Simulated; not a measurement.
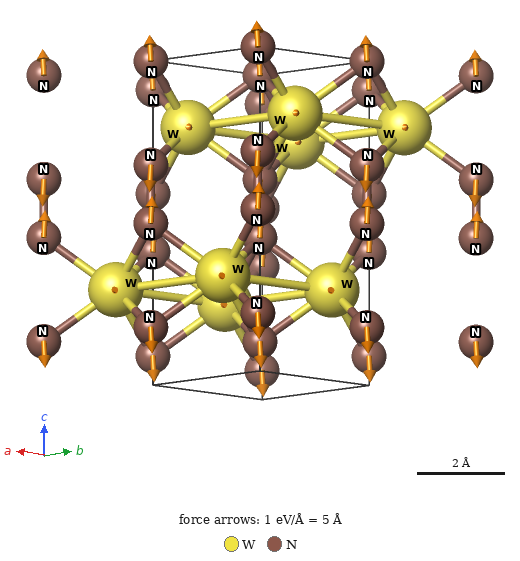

A changed version of crystalline WN2 (built on the database structure type) at its r2SCAN-relaxed geometry, with the computed forces as orange arrows. Style: ball-and-stick. Shown: the cell of the calculation, repeated 2 × 2 × 1 with one cell outlined, from a free direction.

The calculation used DFT, PBE, plane waves, PAW. Settings: plane-wave cutoff 420 eV; k-point mesh 12 × 12 × 4; occupations fermi dirac; smearing width 0.02 eV; no spin polarisation.

Describe the distortion and the response.

The cell is strained by −2.6 % along [1 2 0] and none across it (volume −2.6 %). The atoms were relaxed with r2SCAN under that strain, and this is a single point on that geometry. It costs 20.4 meV per atom. The pressure goes from 5.8 to 15.4 GPa. The principal stresses (compression positive) are 22.1 GPa along [1 2 0], 12.9 GPa along c, 11.0 GPa along a. The largest forces, 0.13 eV/Å, act on 4 N atoms of the calculation's cell. Among the bonded contacts that change: W–W 2.916 → 2.860 to 2.916 Å, N–W 2.088 → 2.060 to 2.080 Å, N–N 1.402 → 1.393 Å. The space group (tolerance 0.01 Å) goes from P6_3/mmc (No. 194) to Cmcm (No. 63).

Time and hardware: of two timed runs behind this (PBE single point; inputs of 6 atoms), the shorter needed 2.9 s of wall time and the longer 4.1 s, on 4 threads of Arm Neoverse V1. Launch command: `dft run input.yaml --threads 4 --pin off --max-ram 4608MiB --backend cpu --events-out ev --progress --plain --runs-dir out`. The hosts were shared with other jobs. The program was a development build.
